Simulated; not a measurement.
AgPd: several calculations on one system

**1. Relaxation**

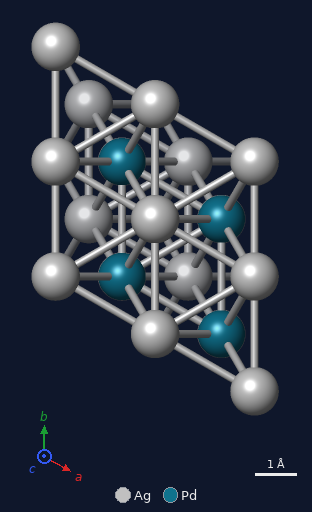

This is the input geometry for a relaxation of solid AgPd (set up in R-3m). Style: ball-and-stick. Shown: the conventional cell (3 times the calculation's cell), repeated 2 × 2 × 1 with one cell outlined, along the c axis. Lengths and directions refer to the drawn axes.

Level of theory: DFT PBE, scalar-relativistic, plane waves, PAW.

Input file:
```yaml
crystal:
  lattice:
    - [1.4119428162, 0.815185565, 4.6343553347]
    - [-1.4119428162, 0.815185565, 4.6343553347]
    - [0.0, -1.6303711301, 4.6343553347]
  atoms:
    - { symbol: Ag, position: [0.0, 0.0, 0.0] }
    - { symbol: Pd, position: [0.5, 0.5, 0.5] }
basis:
  ecutwfc: 420
kpoints:
  mp_grid: { grid: [18, 18, 18] }
hamiltonian:
  xc: pbe
scf:
  occupations: { method: gaussian, width: 0.1 }
output:
  forces: true
  stress: true
  eigenvalues: true
relax:
  adjacent_minimum: "off"
  f_tol: 0.005
  max_steps: 80
  cell: { stress_tol: 0.05 }
```

**Where does the relaxation end?**

The atoms keep their places relative to the cell (all moves are under 0.005 Å). The drawn cell changes as follows: a = b 2.824 → 2.850 Å (+0.9 %), c 13.903 → 14.007 Å (+0.7 %); the volume changes by +2.6 %. Near-neighbour distances that change, for instance: Pd2–Pd2 2.824 → 2.850 Å, Ag1–Ag1 2.824 → 2.850 Å, Ag1–Pd2 2.833 → 2.856 Å. The space group stays R-3m (No. 166). Over 3 accepted moves (4 points after the start) the energy falls by 4.4 meV per atom. All forces vanish by symmetry, so only the cell relaxes. Pressure: 3.51 GPa at the start and −0.01 GPa at the end. The SCF was repeated once at an unchanged geometry on a basis and grid sized afresh for the cell, which shifted the energy by 0.2 meV per atom at most.

After the run, drawn alike:

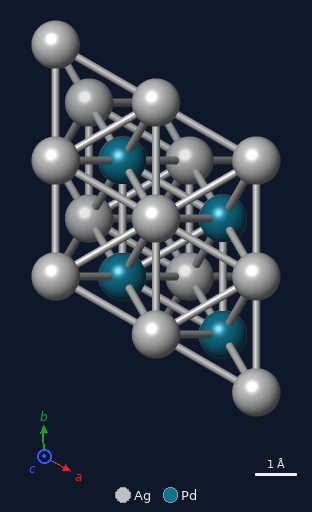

**2. Relaxation**

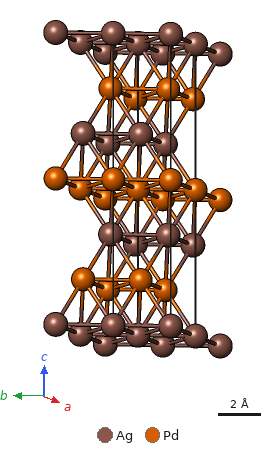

This is the input geometry for a relaxation of solid AgPd (set up in R-3m). Style: ball-and-stick. Shown: the cell of the calculation, repeated 2 × 2 × 1 with one cell outlined, from a free direction.

Case: biaxial strain in the a-b plane of -3.0 %; c and atoms relaxed.

Level of theory: DFT PBE, scalar-relativistic, plane waves, PAW.

Input
```yaml
crystal:
  lattice:
    - [2.7643066861, 0.0, 0.0]
    - [-1.382153343, 2.393959814, 0.0]
    - [0.0, 0.0, 14.2587209567]
  atoms:
    - { symbol: Ag, position: [0.0, 0.0, 0.0] }
    - { symbol: Ag, position: [0.6666666667, 0.3333333333, 0.3333333333] }
    - { symbol: Ag, position: [0.3333333333, 0.6666666667, 0.6666666667] }
    - { symbol: Pd, position: [0.6666666667, 0.3333333333, 0.8333333333] }
    - { symbol: Pd, position: [0.3333333333, 0.6666666667, 0.1666666667] }
    - { symbol: Pd, position: [0.0, 0.0, 0.5] }
basis:
  ecutwfc: 420
kpoints:
  mp_grid: { grid: [15, 15, 4] }
hamiltonian:
  xc: pbe
scf:
  occupations: { method: gaussian, width: 0.1 }
output:
  forces: true
  stress: true
  eigenvalues: true
relax:
  adjacent_minimum: "off"
  f_tol: 0.008
  max_steps: 40
  cell: { stress_tol: 0.015, fix: [a, b, gamma] }
```

### What does the optimiser find from here?

No atom moves by more than 0.005 Å relative to the cell. Cell: a = b unchanged at 2.764 Å, c 14.259 → 14.356 Å (+0.7 %). Volume +0.7 %. Some distances before and after: Ag1–Pd4 2.863 → 2.876 Å. The space group stays R-3m (No. 166). After 3 accepted moves (4 points after the start) the energy has fallen by 0.5 meV per atom. All forces vanish by symmetry, so only the cell relaxes. The pressure goes from 6.51 to 5.54 GPa. The SCF was repeated once at an unchanged geometry on a basis and grid sized afresh for the cell, which shifted the energy by less than 0.05 meV per atom at most. The run took about 70 core-seconds on a shared host.

Step by step:

```tsv
step	E − E(0), meV/atom	pressure, GPa	volume, Å³/atom	note
0	0.00	6.51	15.727	
1	-0.28	5.03	15.894	
2	-0.46	5.53	15.835	
3	-0.46	5.55	15.833	
4	-0.51	5.54	15.833	same geometry, new basis
```

**3. A change**

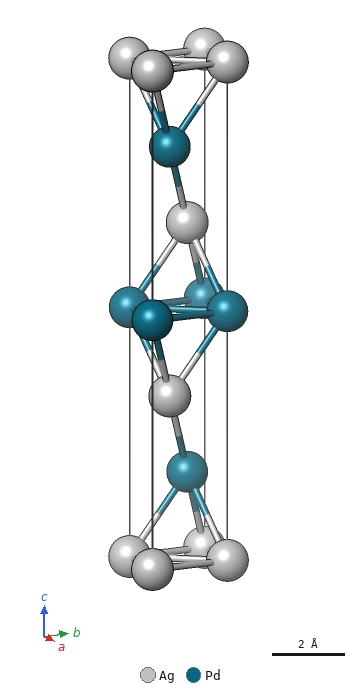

This is a crystal of AgPd (set up in R-3m). Style: ball-and-stick. Shown: the cell of the calculation, slightly off an axis.

Theory: DFT PBE, scalar-relativistic, plane waves, PAW. (plane-wave cutoff 420 eV; k-point mesh 15 × 15 × 4; occupations gaussian; smearing width 0.1 eV; no spin polarisation)

Change: Biaxial strain in the a–b plane, +3.0 %, is applied. The c axis and the atoms are relaxed.

What does the calculation give for the changed structure?

The energy rises by 19.0 meV per atom. The pressure goes from 0.0 to −3.7 GPa. The principal stresses (compression positive) are 0.0 GPa along c and −5.6 GPa across it. The drawn cell changes as follows: a = b 2.850 → 2.935 Å (+3.0 %), c 14.007 → 13.683 Å (−2.3 %); the volume changes by +3.6 %. No atom moves by more than 0.005 Å relative to the cell. Among the bonded contacts that change: Pd–Pd 2.850 → 2.935 Å, Ag–Ag 2.850 → 2.935 Å, Ag–Pd 2.856 → 2.841 Å. The space group stays R-3m (No. 166).

The changed structure in the same view:

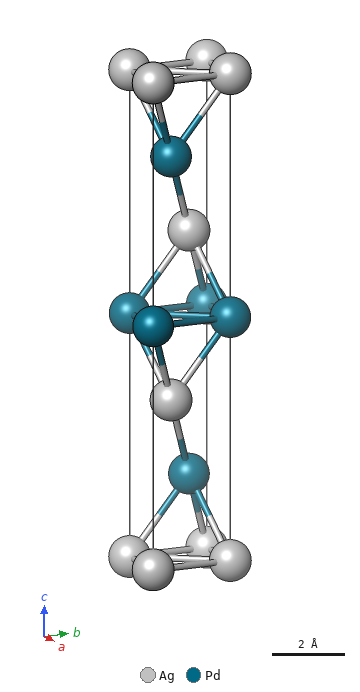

**4. Series**

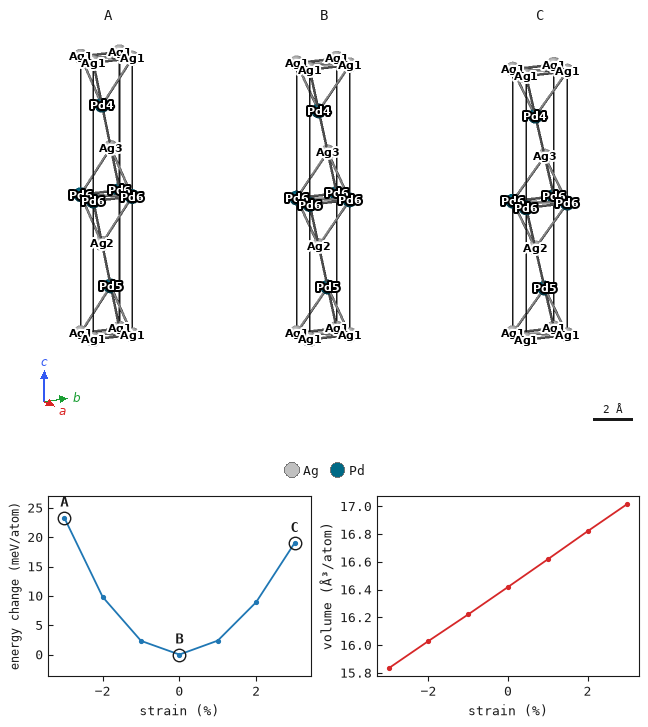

Members of a series of calculations on a crystal of AgPd (set up in R-3m), marked on the first curve. Style: ball-and-stick. Shown: the cell of the calculation, slightly off an axis.

The calculation used DFT PBE, scalar-relativistic, plane waves, PAW. Settings: plane-wave cutoff 420 eV; k-point mesh 15 × 15 × 4; occupations gaussian; smearing width 0.1 eV; no spin polarisation.

Describe the series.

Answer. Biaxial strain in the a–b plane, c and atoms relaxed. A (strain −3.0 %): energy change 23.3 meV/atom, volume 15.83 Å³ per atom. B (strain 0.0 %): energy change 0.0 meV/atom, volume 16.42 Å³ per atom. C (strain 3.0 %): energy change 19.0 meV/atom, volume 17.02 Å³ per atom. The rest compares A with C. Cell: a = b 2.764 → 2.935 Å (+6.2 %), c 14.356 → 13.683 Å (−4.7 %). Volume +7.5 %. Some distances before and after: Pd–Pd 2.764 → 2.935 Å, Ag–Ag 2.764 → 2.935 Å, Ag–Pd 2.876 → 2.841 Å.
